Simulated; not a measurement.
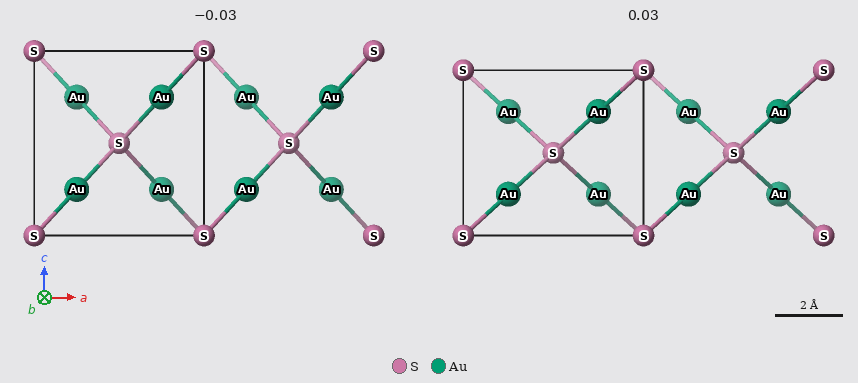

A crystal of Au₂S (set up in Pn-3m), under biaxial strain in the a–b plane (c relaxed, atoms fixed by symmetry), with energies (extrapolated to zero smearing) counted from the relaxed crystal, which is the row at zero. The picture shows the first and the last member. The picture is a ball-and-stick view of the cell of the calculation, repeated 2 × 1 × 1 with one cell outlined, seen along the b axis.

Computed with an electronic-structure code: DFT r2SCAN, scalar-relativistic, plane waves, PAW. Settings: plane-wave cutoff 500 eV; k-point mesh 6 × 6 × 6; occupations gaussian; smearing width 0.02 eV; no spin polarisation; force threshold 0.008 eV/Å.

```tsv
strain	energy (meV/atom)	a (Å)	c (Å)	band gap (eV)
−0.03	2.32	5.120	5.568	2.09
−0.02	1.07	5.173	5.471	2.20
−0.01	0.28	5.225	5.375	2.32
0.0	0.00	5.278	5.278	2.43
0.01	0.31	5.331	5.181	2.29
0.02	?	?	?	?
0.03	2.97	5.437	4.988	2.00
```

### Estimate the missing row from the others, and compare with the calculation.

A parabola through three neighbouring rows (0.0, 0.01, 0.03) gives, with Lagrange weights, (−0.3333)(0.00) + (1.0000)(0.31) + (0.3333)(2.97) = 1.30 meV/atom. The calculation gives 1.27 meV/atom (a = 5.384 Å, c = 5.085 Å). The estimate is 0.03 meV/atom too high. For the gap a parabola through the rows 0.0, 0.01, 0.03 gives 2.15 eV, and the calculation 2.14 eV (semilocal gaps, lower than measured ones as a rule). From the first member to the last: Au–S 2.283 → 2.291 Å.

The whole series:

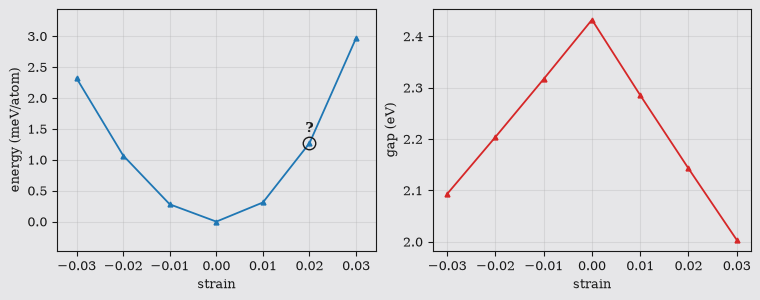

Whether another phase lies lower wasn't checked.

Wall-clock times with 6 atoms in the input, where recorded: r2SCAN single point, 15 s; r2SCAN cell relaxation (6 runs), 1.9 to 4.5 min each. They ran on one thread of Intel Xeon Platinum 8375C (Ice Lake). Launch command: `dft run input.yaml --threads 1 --pin off --max-ram 2560MiB --backend cpu --events-out ev --progress --plain --runs-dir out`. This isn't a like-for-like benchmark. The hosts were shared, so the times are rough. The program was a development build.
